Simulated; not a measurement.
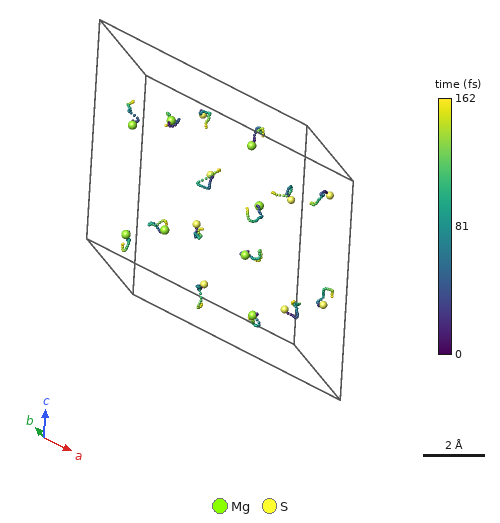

First-principles dynamics of a 16-atom cell of MgS (set up in P6_3mc), 162 fs long. Dots mark each atom's position at evenly spaced times, coloured by time; spheres stand at the starting positions. Seen slightly off an axis in the reduced simulation cell.

Level of theory: DFT PBE, scalar-relativistic, plane waves, PAW. Settings: plane-wave cutoff 420 eV; k-point mesh 2 × 2 × 2; Fermi-Dirac smearing 0.224 eV; volume 1.1 times that of the reference cell; Langevin thermostat (NVT); set temperature 2600 K; time step 6 fs; friction 0.05 per fs.

Q: Describe the motion.

A: In the second half of the run the atoms are, in the root-mean-square, this far from where they began (common drift taken out): Mg 0.56 Å, S 0.50 Å. Against the typical shortest distance between atoms in the first frame, about 2.5 Å these are large excursions, but over 162 fs one can't yet tell strong vibration from the start of diffusion. The time step of 6 fs is long for the fastest vibrations here (lightest element magnesium).

The run took 2.9 min on 4 threads of Arm Neoverse N1 (shared host), peak memory 0.95 GiB.
